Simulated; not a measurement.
## Geometry relaxation of Sn8IrS18 (charge −1) (part 3 of 3)

Continued. System: Sn8IrS18 (defect cell, 27 atoms in the cell, total charge −1). Method: DFT PBE, scalar-relativistic, plane waves, PAW, spin-polarised; cutoff 420 eV, 2×2×2 k-mesh, Gaussian smearing of 0.01 eV, collinear spins. The structure derives from a Materials Project entry. It belongs to a series of runs on one base structure; here: Ir on a Sn site (a), charge -1, atoms relaxed at the host's cell, started again with a moment of 2 μB.

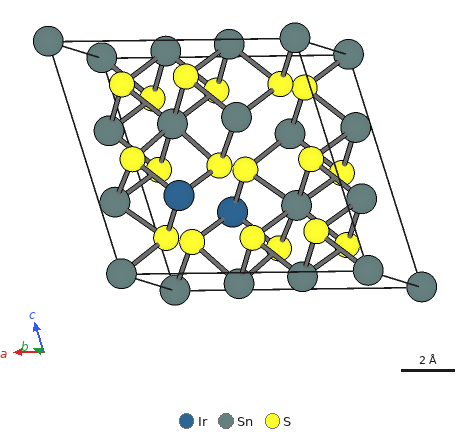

Fig. 1: The geometry at step 2 of the log (ball-and-stick view of the cell of the calculation, seen at an oblique angle).

Output, continued:
```
  k-point 2 ↓: bands = ["-86.9737", "-43.8825", "-43.8825", "-43.7772", "-16.5468", "-16.5425", "-16.5405", "-16.5398", "-16.4717", "-16.4715", "-16.4695", "-16.4693", "-16.4666", "-16.4648", "-16.4510", "-16.4504", "-16.4421", "-16.4412", "-16.4387", "-16.4337", "-16.4161", "-16.4139", "-16.4077", "-16.4069", "-16.4048", "-16.4041", "-16.3884", "-16.3845", "-16.3797", "-16.3767", "-16.3766", "-16.3738", "-16.3720", "-16.3711", "-16.3711", "-16.3603", "-16.3589", "-16.3554", "-16.3523", "-16.3520", "-16.3487", "-16.3472", "-16.3449", "-16.3434", "-8.7359", "-8.6772", "-8.2113", "-8.1196", "-7.3664", "-7.3658", "-7.3528", "-7.3498", "-7.2255", "-7.1567", "-7.0469", "-6.9331", "-6.9314", "-6.8019", "-6.7371", "-6.6585", "-6.6256", "-6.5922", "-2.3903", "-2.2957", "-2.2273", "-2.1647", "-1.8822", "-1.2331", "-1.0902", "-0.6992", "0.1338", "0.1766", "0.1975", "0.5237", "0.5692", "0.5911", "0.6175", "0.6674", "0.7529", "0.9885", "1.3007", "1.3666", "1.3693", "1.6891", "1.7228", "1.7430", "1.7985", "2.0697", "2.1920", "2.2411", "2.2532", "2.3631", "2.4838", "2.5146", "2.6588", "2.9512", "3.1604", "3.2157", "3.2475", "3.2587", "3.3127", "3.4308", "3.4604", "3.4918", "3.5261", "3.6544", "3.6905", "3.7605", "3.8042", "3.9054", "3.9525", "3.9611", "4.0241", "4.0764", "4.2219", "4.2559", "4.2911", "4.4170", "4.6054", "6.1104", "6.6228", "6.6320", "6.7703", "6.8671", "7.0577", "7.0907", "7.2315", "7.5423", "7.8062", "8.8506", "9.0067", "9.0718", "9.6450", "9.7065", "9.7243", "9.7816", "9.9443", "9.9819", "10.0962", "10.1241", "10.2001", "10.2071", "10.2634", "10.3725", "10.4243", "10.4767", "10.5572"]
--- Relaxed structure (2 steps of the walk, 2 accepted, 0 SCFs on fresh bases) ---
  F+E_penalty+E_count = -76371.76897106 eV   max|allowed force component| = 8.947e-3 eV/Å
  atoms:
    - { symbol: Ir, position: [0.6678664609, 8.723256666676171e-5, 0.3341308192333333] }
    - { symbol: Sn, position: [0.6678552472500001, 0.33157856966666666, 0.002645298933333373] }
    - { symbol: Sn, position: [0.33638225544999995, 8.902626666679181e-5, 0.6656156704833334] }
    - { symbol: Sn, position: [0.6678552472499999, 0.6686017122666668, 0.6656221563333331] }
    - { symbol: Sn, position: [0.33638225545000006, 0.33157208381666686, 0.3341326129333334] }
    - { symbol: Sn, position: [-0.0006581017000000239, 8.82215666667118e-5, 0.002641305283333374] }
    - { symbol: Sn, position: [0.33716042660000006, 0.6694043743666667, 0.003447961033333391] }
    - { symbol: Sn, position: [0.9985380293999999, 0.33076248006666675, 0.6648060667333332] }
    - { symbol: Sn, position: [0.9993418983, 0.668597718616667, 0.3341318082333334] }
    - { symbol: S, position: [0.4995666988, 0.1384284166666667, 0.16583880898333328] }
    - { symbol: S, position: [0.4841764808, 0.4850029726666666, 0.8190465593333334] }
    - { symbol: S, position: [0.14776579520000005, 0.14976430981666672, 0.48380789648333333] }
    - { symbol: S, position: [0.49956669880000004, 0.8317952223166666, 0.4724720033333334] }
    - { symbol: S, position: [0.15277454884999997, 0.4849978687166668, 0.15045297613333336] }
    - { symbol: S, position: [0.817535125, 0.14976656181666687, 0.8140309621333331] }
    - { symbol: S, position: [0.15277454885000002, 0.8164093894666667, 0.8190414553833334] }
    - { symbol: S, position: [0.817535125, 0.4799873754666667, 0.48381014848333326] }
    - { symbol: S, position: [0.8062054932999999, 0.8317845697166668, 0.16582815638333326] }
    - { symbol: S, position: [0.18795416560000003, 0.8504067512666666, 0.18445033793333337] }
    - { symbol: S, position: [0.18294133394999998, 0.18376979346666675, 0.8492115448333332] }
    - { symbol: S, position: [0.8361667640999999, 0.8617364302166667, 0.5024312795833332] }
    - { symbol: S, position: [0.18294133395, 0.5151679581666666, 0.5178133801333333] }
    - { symbol: S, position: [0.8361667641, 0.1683876929166668, 0.1957800168833333] }
    - { symbol: S, position: [0.5181733151500001, 0.8504049671166667, 0.8542393249833333] }
    - { symbol: S, position: [0.8515350621999999, 0.5151718973166668, 0.8492154839833334] }
    - { symbol: S, position: [0.5295340806, 0.16838120506666673, 0.5024247917333333] }
    - { symbol: S, position: [0.51817331515, 0.5201957383166667, 0.1844485537833333] }
--- Löwdin populations: 27 sites ---
  site symbol       q [e]    m [muB]
     0     Ir     16.4109     0.0000
     1     Sn     13.2370    -0.0000
     2     Sn     13.2370    -0.0000
     3     Sn     13.2370    -0.0000
     4     Sn     13.2370    -0.0000
     5     Sn     13.2370    -0.0000
     6     Sn     13.2089     0.0000
     7     Sn     13.2089     0.0000
     8     Sn     13.2370    -0.0000
     9      S      6.3103     0.0000
    10      S      6.3690     0.0000
    11      S      6.3754    -0.0000
    12      S      6.3103     0.0000
    13      S      6.3690     0.0000
    14      S      6.3754    -0.0000
    15      S      6.3690     0.0000
    16      S      6.3754    -0.0000
    17      S      6.3103     0.0000
    18      S      6.3754    -0.0000
    19      S      6.3690     0.0000
    20      S      6.3103     0.0000
    21      S      6.3690     0.0000
    22      S      6.3103     0.0000
    23      S      6.3754    -0.0000
    24      S      6.3690     0.0000
    25      S      6.3103     0.0000
    26      S      6.3754    -0.0000
  spilling = 0.005972 (of n_electrons = 238.000000)
```

File populations.tsv:
```
# site	symbol	l	j	q_up	q_dn
# orbitals = lowdin
# n_electrons = 238.000000
# spilling = 0.005972
0	Ir	0_5S	-	0.994306	0.994306
0	Ir	0_6S	-	0.327798	0.327798
0	Ir	1_5P	-	2.998939	2.998939
0	Ir	2_5D	-	3.884406	3.884405
1	Sn	0_5S	-	0.643973	0.643973
1	Sn	1_5P	-	0.975476	0.975476
1	Sn	2_4D	-	4.999062	4.999062
2	Sn	0_5S	-	0.643979	0.643979
2	Sn	1_5P	-	0.975475	0.975475
2	Sn	2_4D	-	4.999063	4.999063
3	Sn	0_5S	-	0.643973	0.643973
3	Sn	1_5P	-	0.975476	0.975476
3	Sn	2_4D	-	4.999062	4.999062
4	Sn	0_5S	-	0.643979	0.643979
4	Sn	1_5P	-	0.975475	0.975475
4	Sn	2_4D	-	4.999063	4.999063
5	Sn	0_5S	-	0.643964	0.643964
5	Sn	1_5P	-	0.975478	0.975478
5	Sn	2_4D	-	4.999062	4.999062
6	Sn	0_5S	-	0.615940	0.615940
6	Sn	1_5P	-	0.989475	0.989475
6	Sn	2_4D	-	4.999028	4.999028
7	Sn	0_5S	-	0.615946	0.615946
7	Sn	1_5P	-	0.989471	0.989471
7	Sn	2_4D	-	4.999028	4.999028
8	Sn	0_5S	-	0.643964	0.643964
8	Sn	1_5P	-	0.975478	0.975478
8	Sn	2_4D	-	4.999062	4.999062
9	S	0_3S	-	0.901248	0.901248
9	S	1_3P	-	2.253891	2.253890
10	S	0_3S	-	0.897818	0.897818
10	S	1_3P	-	2.286667	2.286666
11	S	0_3S	-	0.897716	0.897716
11	S	1_3P	-	2.289977	2.289977
12	S	0_3S	-	0.901248	0.901248
12	S	1_3P	-	2.253891	2.253890
13	S	0_3S	-	0.897819	0.897819
13	S	1_3P	-	2.286665	2.286665
14	S	0_3S	-	0.897715	0.897715
14	S	1_3P	-	2.289977	2.289978
15	S	0_3S	-	0.897819	0.897819
15	S	1_3P	-	2.286665	2.286665
16	S	0_3S	-	0.897715	0.897715
16	S	1_3P	-	2.289977	2.289978
17	S	0_3S	-	0.901251	0.901251
17	S	1_3P	-	2.253914	2.253913
18	S	0_3S	-	0.897717	0.897717
18	S	1_3P	-	2.289978	2.289979
19	S	0_3S	-	0.897823	0.897823
19	S	1_3P	-	2.286665	2.286665
20	S	0_3S	-	0.901251	0.901251
20	S	1_3P	-	2.253905	2.253905
21	S	0_3S	-	0.897823	0.897823
21	S	1_3P	-	2.286665	2.286665
22	S	0_3S	-	0.901251	0.901251
22	S	1_3P	-	2.253905	2.253905
23	S	0_3S	-	0.897718	0.897718
23	S	1_3P	-	2.289976	2.289977
24	S	0_3S	-	0.897822	0.897822
24	S	1_3P	-	2.286664	2.286663
25	S	0_3S	-	0.901251	0.901251
25	S	1_3P	-	2.253886	2.253885
26	S	0_3S	-	0.897718	0.897718
26	S	1_3P	-	2.289976	2.289977
```

Trajectory as extended XYZ (Å, eV, eV/Å), 2 frames, from step=1 to step=2:
```
27
Lattice="-5.5547 -3.2070 -6.8277 0.0000 6.4140 -6.8277 5.5547 -3.2070 -6.8277" Properties=species:S:1:pos:R:3:forces:R:3 step=1 energy=-76371.76897
Ir   -1.8538   -3.2128   -6.8419   -0.0004  -0.0002   0.0000
Sn   -3.6950   -0.0236   -6.8419   -0.0044   0.0072  -0.0002
Sn    1.8288   -3.2128   -6.8419    0.0089   0.0001  -0.0001
Sn   -0.0124    0.0119  -13.6695    0.0041  -0.0074  -0.0002
Sn   -0.0125   -0.0236   -6.8419    0.0045   0.0076  -0.0001
Sn    0.0183   -0.0058   -0.0141   -0.0087  -0.0001  -0.0001
Sn   -1.8537    3.2012   -6.8960   -0.0003  -0.0002  -0.0015
Sn   -1.8538   -3.2128  -13.6151    0.0001   0.0001   0.0006
Sn   -3.6950    0.0119  -13.6695   -0.0044  -0.0074  -0.0001
S    -1.8538   -1.2461   -5.4883   -0.0002   0.0019   0.0037
S     1.8601   -1.0686  -12.2094    0.0009   0.0005  -0.0043
S     1.8666   -1.0649   -5.3347    0.0003   0.0002   0.0002
S    -0.1505    2.2178  -12.3160    0.0015  -0.0011   0.0037
S    -0.0129    2.1383   -5.3817   -0.0008   0.0004  -0.0044
S    -0.0195   -4.2718  -12.1624   -0.0004   0.0003   0.0003
S     3.7009    2.1198  -12.2094   -0.0001  -0.0009  -0.0044
S    -1.8537   -1.0948  -12.1624    0.0000  -0.0005   0.0003
S    -3.5571    2.2178  -12.3159   -0.0013  -0.0008   0.0033
S    -0.0195    4.2602   -8.3490   -0.0004  -0.0002  -0.0001
S     3.7009   -2.1314   -8.3019    0.0000   0.0010   0.0046
S    -1.8538    1.2343  -15.0232    0.0002  -0.0015  -0.0033
S     1.8601    1.0570   -8.3019    0.0008  -0.0005   0.0046
S    -3.5571   -2.2294   -8.1955   -0.0012   0.0009  -0.0033
S     1.8667    1.0532  -15.1767    0.0003  -0.0002   0.0000
S    -0.0129   -2.1500  -15.1296   -0.0011  -0.0006   0.0046
S    -0.1506   -2.2295   -8.1955    0.0020   0.0012  -0.0036
S    -1.8537    1.0832   -8.3490   -0.0001   0.0004   0.0000
27
Lattice="-5.5547 -3.2070 -6.8277 0.0000 6.4140 -6.8277 5.5547 -3.2070 -6.8277" Properties=species:S:1:pos:R:3:forces:R:3 step=2 energy=-76371.76897
Ir   -1.8538   -3.2128   -6.8419   -0.0004  -0.0002   0.0000
Sn   -3.6950   -0.0236   -6.8419   -0.0044   0.0073  -0.0002
Sn    1.8288   -3.2128   -6.8419    0.0089   0.0001  -0.0001
Sn   -0.0124    0.0119  -13.6695    0.0041  -0.0075  -0.0002
Sn   -0.0125   -0.0236   -6.8419    0.0046   0.0077  -0.0001
Sn    0.0183   -0.0058   -0.0141   -0.0088  -0.0001  -0.0001
Sn   -1.8537    3.2012   -6.8960   -0.0003  -0.0002  -0.0014
Sn   -1.8538   -3.2128  -13.6151    0.0001   0.0001   0.0005
Sn   -3.6950    0.0119  -13.6695   -0.0045  -0.0075  -0.0001
S    -1.8538   -1.2461   -5.4883   -0.0002   0.0018   0.0037
S     1.8601   -1.0686  -12.2094    0.0009   0.0005  -0.0043
S     1.8666   -1.0649   -5.3347    0.0002   0.0001   0.0002
S    -0.1505    2.2178  -12.3160    0.0015  -0.0010   0.0037
S    -0.0129    2.1383   -5.3817   -0.0008   0.0004  -0.0043
S    -0.0195   -4.2718  -12.1624   -0.0003   0.0002   0.0002
S     3.7009    2.1198  -12.2094   -0.0001  -0.0009  -0.0043
S    -1.8537   -1.0948  -12.1624    0.0000  -0.0004   0.0002
S    -3.5571    2.2178  -12.3159   -0.0013  -0.0008   0.0033
S    -0.0195    4.2602   -8.3490   -0.0003  -0.0002  -0.0001
S     3.7009   -2.1314   -8.3019    0.0000   0.0010   0.0046
S    -1.8538    1.2343  -15.0232    0.0002  -0.0014  -0.0033
S     1.8601    1.0570   -8.3019    0.0008  -0.0005   0.0046
S    -3.5571   -2.2294   -8.1955   -0.0011   0.0008  -0.0033
S     1.8667    1.0532  -15.1767    0.0002  -0.0002   0.0000
S    -0.0129   -2.1500  -15.1296   -0.0011  -0.0006   0.0046
S    -0.1506   -2.2295   -8.1955    0.0020   0.0011  -0.0036
S    -1.8537    1.0832   -8.3490   -0.0001   0.0003   0.0000
```

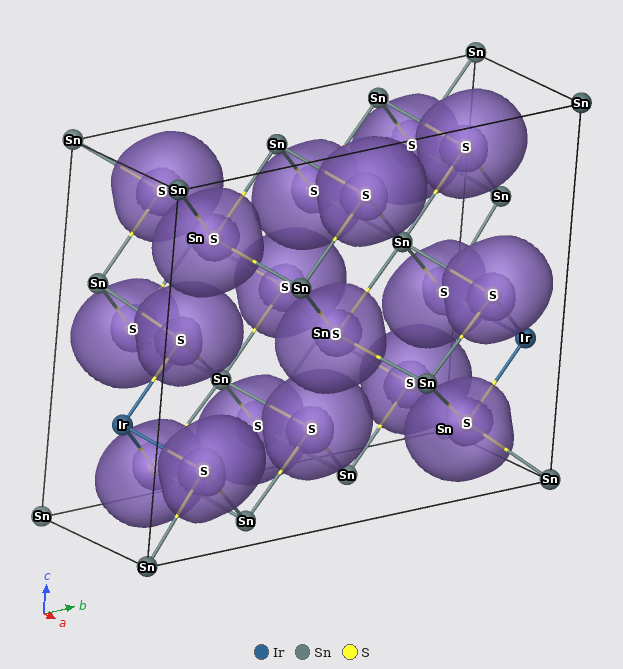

Fig. 2: Isosurface of the electron localisation function at 0.7 (purple), seen slightly off an axis. Only the valence region is drawn (cores and ρ < 0.01 e/Å³ removed). Sticks mark near contacts. The outline is the calculation cell. Along the contacts the grid gives the following. Ir–S (2.39 Å): the ELF is about 0.45 at the midpoint. Sn–S (2.57 Å): the ELF is about 0.55 at the midpoint. The plotted fields are those of the smooth pseudo-waves, so they aren't physical inside the PAW spheres.

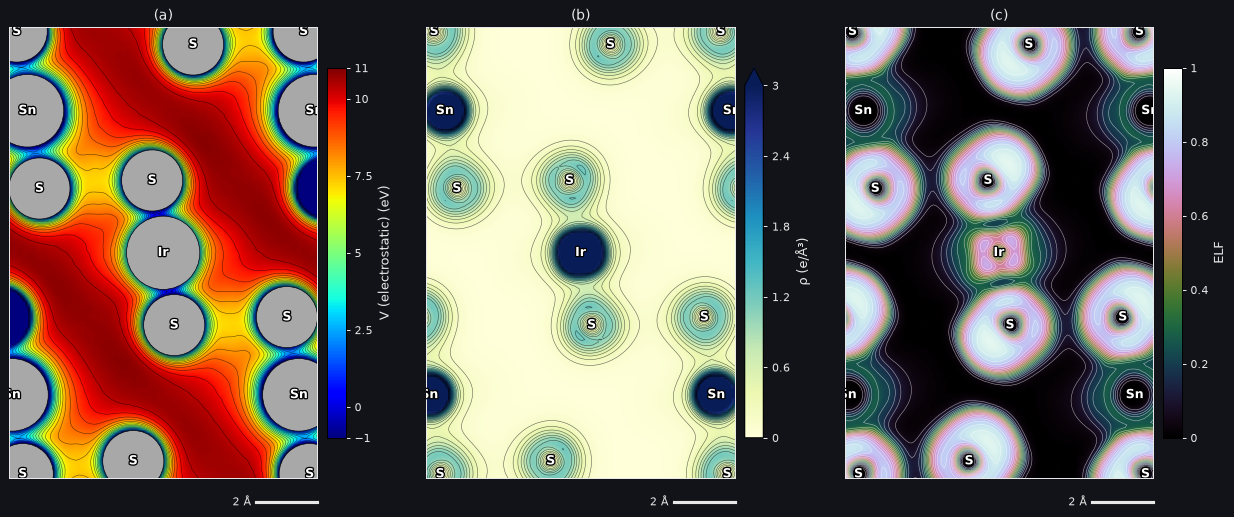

Fig. 3: (a) electrostatic potential (local pseudopotential plus Hartree) felt by an electron; (b) valence electron density; (c) ELF on the (11̄0) plane of the calculation cell. Grey discs, where drawn, cover atomic cores. Ir–S (2.39 Å): ρ at the midpoint is about 0.65 e/Å³; the ELF is about 0.45 at the midpoint. Sn–S (2.57 Å): ρ is about 0.45 e/Å³ halfway; the ELF is about 0.55 at the midpoint. Sn–S (2.61 Å): ρ at the midpoint is about 0.42 e/Å³; the ELF is about 0.55 at the midpoint. Away from the nuclei the density in this plane falls to 0.003 e/Å³ at its lowest. The strong features right at Ir lie inside the PAW spheres (semicore, d or f shells) and say nothing about bonding. Outside the cores the potential energy rises away from the atoms and is highest about 2.1 Å from the nearest atoms; outside the discs it spans about 12 eV, and its zero is arbitrary.

Results in brief:

| quantity | value |
| --- | --- |
| outcome | converged |
| electrons treated | 238 |
| free energy | −76371.7690 eV |
| Fermi energy | 5.358 eV |
| gap on the k-point mesh | 1.50 eV |
| net moment of the cell | 0.00 μB |
| integrated absolute moment | 0.00 μB |
| final volume | 729.76 Å³ |
| largest force (length of the vector) at the end | 0.009 eV/Å |
| wall time | 49 s (CPU time 3 min) |
| peak memory | 2.3 GiB |

Notes:

Notes on the run: starting moments were lost or changed; the structure was made exactly symmetric. The cell is charged and computed with a neutralising background, so its energy and pressure depend on the cell and aren't those of a real crystal. Spin–orbit coupling is left out, which matters for Ir.

Hardware used: 4 threads of virtual AMD Turin (Zen 5). The machine was shared, and the program was a development build.
